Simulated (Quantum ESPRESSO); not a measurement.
## A series of single points on SrN$_{2}$

System: SrN$_{2}$ (I4/mmm, 3 atoms in the cell).
Method: Kohn-Sham DFT of a periodic cell, PBE, SSSP 1.3 efficiency PBE, no spin polarisation (Quantum ESPRESSO 7.5).

The 7 runs differ only in the geometry, by an even scaling of the cell at fixed fractional positions. The structure derives from a Materials Project entry.

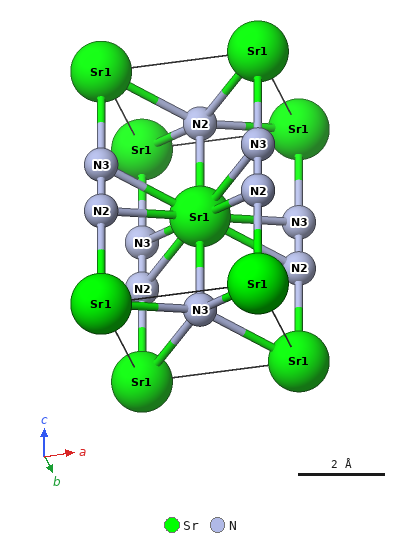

Figure 1. The structure of run 4 (ball-and-stick view of the cell 2 times as large as that of the calculation, set on its symmetry axes, seen at an oblique angle; atoms are numbered from 1 in the order of the input).

## Input of run 4
```
&CONTROL
  calculation = 'scf'
  prefix = 'pwscf'
  outdir = './tmp'
  pseudo_dir = './pseudo'
  tprnfor = .true.
  tstress = .true.
  disk_io = 'nowf'
/
&SYSTEM
  ibrav = 0
  nat = 3
  ntyp = 2
  ecutwfc = 60
  ecutrho = 480
  nbnd = 16
  occupations = 'smearing'
  smearing = 'fd'
  degauss = 0.00367493
/
&ELECTRONS
  conv_thr = 6d-10
  electron_maxstep = 120
  mixing_beta = 0.5
/
ATOMIC_SPECIES
Sr    87.6200 Sr_pbe_v1.uspp.F.UPF
N     14.0070 N.pbe-n-radius_5.UPF
CELL_PARAMETERS angstrom
  -1.9055202593    1.9055202593    3.1450337593
   1.9055202593   -1.9055202593    3.1450337593
   1.9055202593    1.9055202593   -3.1450337593
ATOMIC_POSITIONS crystal
Sr     0.0000000000    0.0000000000    0.0000000000
N      0.4007078600    0.4007078600    0.0000000000
N      0.5992921400    0.5992921400    0.0000000000
K_POINTS automatic
10 10 10 0 0 0
```

Command:
```bash
OMP_NUM_THREADS=1 pw.x -in pw.in > pw.out
```

Run 5 differs from it as follows:
```diff
-  -1.9055202593    1.9055202593    3.1450337593
-   1.9055202593   -1.9055202593    3.1450337593
-   1.9055202593    1.9055202593   -3.1450337593
+  -1.9181399665    1.9181399665    3.1658624044
+   1.9181399665   -1.9181399665    3.1658624044
+   1.9181399665    1.9181399665   -3.1658624044
```

## Results, with one run withheld

```csv
run,volume per atom (Å³),"free energy per atom, from the lowest run given (meV)",pressure (GPa)
1,14.313,26.16,8.25
2,14.617,12.67,5.52
3,14.922,4.12,3.07
4,15.226,0.00,0.85
5,15.531,?,?
6,15.835,3.37,−2.93
7,16.140,10.09,−4.54
```

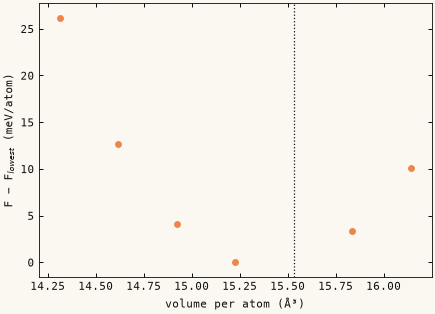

Figure 2. Free energy per atom of the runs given; the dotted line marks run 5.

Estimate the energy of run 5 from the others.

A cubic polynomial in V^(−2/3) (the Birch–Murnaghan form), fitted to the 6 runs given, misses them by at most 0.01 meV per atom. With x = V^(−2/3) − 0.16331 Å⁻², it reads F = 0.61873 + 1380.7 x + 4.1729e+05 x² + 4.7363e+05 x³ (meV per atom). At run 5 it gives −0.11 meV per atom, and the run itself gives −0.12. The slope of the fit gives a pressure −dF/dV of −0.92 GPa there, and the run prints −1.14 GPa. The two needn't agree exactly: the fit is approximate, and the printed stress carries an error of its own. The fit has its minimum at 15.386 Å³ per atom, where V d²F/dV² gives 100 GPa. Cell shape and fractional positions are held, so this is the stiffness under even scaling; the relaxed bulk modulus wasn't computed.

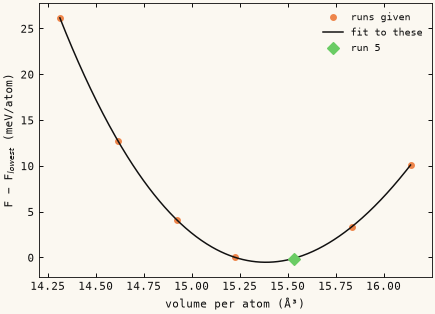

Figure 3. The fit and the withheld run.

## Some lines of the output (run 5)
```
[...]
     number of k points=   102  Fermi-Dirac smearing, width (Ry)=  0.0037
     total energy              =    -110.52849275 Ry
     total energy              =    -110.63060248 Ry
     total energy              =    -110.63693912 Ry
     total energy              =    -110.63728278 Ry
     total energy              =    -110.63731543 Ry
     total energy              =    -110.63731887 Ry
     total energy              =    -110.63731904 Ry
     total energy              =    -110.63731905 Ry
     the Fermi energy is     9.4892 ev
!    total energy              =    -110.63731905 Ry
     The total energy is F=E-TS. E is the sum of the following terms:
     Computing stress (Cartesian axis) and pressure
          total   stress  (Ry/bohr**3)                   (kbar)     P=      -11.35
```

Notes on the run: negative rho.

Cost: 7 timed runs behind this (PBE single point; inputs of 3 atoms) needed 75 to 80 s of wall time each (median 78 s), on one thread of Arm Neoverse V1. The hosts were shared with other jobs, which can slow a run.
